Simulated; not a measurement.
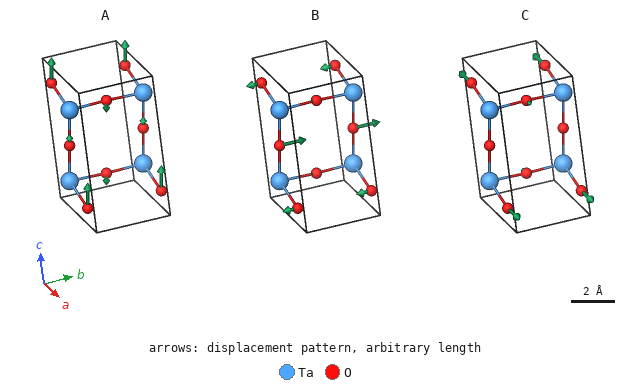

Modes of solid Ta2O5, space group P2/m (No. 10), at the zone centre. The green arrows are the displacements of the atoms (eigenvector over the root of the mass), of arbitrary overall length and sign. The picture is a ball-and-stick view of the cell of the calculation, seen from a free direction.

Theory: DFT r2SCAN, scalar-relativistic, plane waves, PAW.

Frequencies are those without the non-analytic (LO–TO) term.

Q: Which are infrared-active and which Raman-active?

A: A is B_u, infrared-active by symmetry (365 cm⁻¹). B is A_u, infrared-active by symmetry (322 cm⁻¹). C is A_g, Raman-active by symmetry (676 cm⁻¹). The crystal has a centre of inversion, so no mode is both.

Run time: the r2SCAN phonon run behind this needed 2.9 min of wall time on 2 threads of Intel Xeon 6975P-C (Granite Rapids), with a peak memory of 0.94 GiB. The host was shared with other jobs. The program was a development build.
